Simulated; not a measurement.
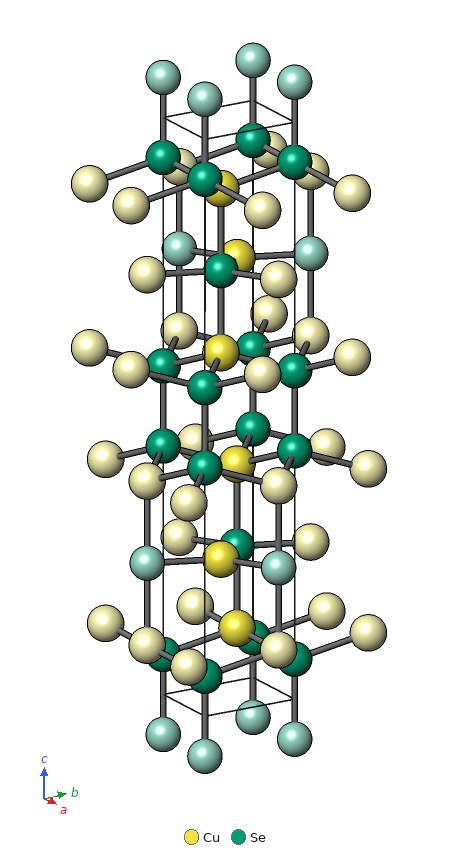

Crystal structure, ball-and-stick style, seen slightly off an axis. Thin lines show the conventional unit cell, with boundary atoms drawn in all their periodic places. Neighbours across the faces are drawn wherever a bond reaches them, in fainter colours.

- It has the composition CuSe.
- It is primitive hexagonal, space group P6_3/mmc (No. 194).
- The cell has 12 atoms, namely 6 Cu, 6 Se.
- Cu takes two kinds of site: 2d with three Se in a trigonal planar arrangement; 4f with four Se in a tetrahedral arrangement. Se takes two kinds of site: 2c with five Cu in a distorted trigonal bipyramidal arrangement; 4e with three Cu and one Se in a tetrahedral arrangement.
- The bonds build a three-dimensional framework.

The structure was taken from a structure listed in the Materials Project. The geometry was optimised with DFT PBE, scalar-relativistic, plane waves, PAW.

The PBE cell relaxation behind this (12 atoms in its input) took 1.8 min (wall time) on 4 threads (processor not recorded). The command was `dft run input.yaml --threads 4 --pin off --max-ram 8192MiB --backend cpu --events-out ev --progress --plain --runs-dir out`. The program was a development build.
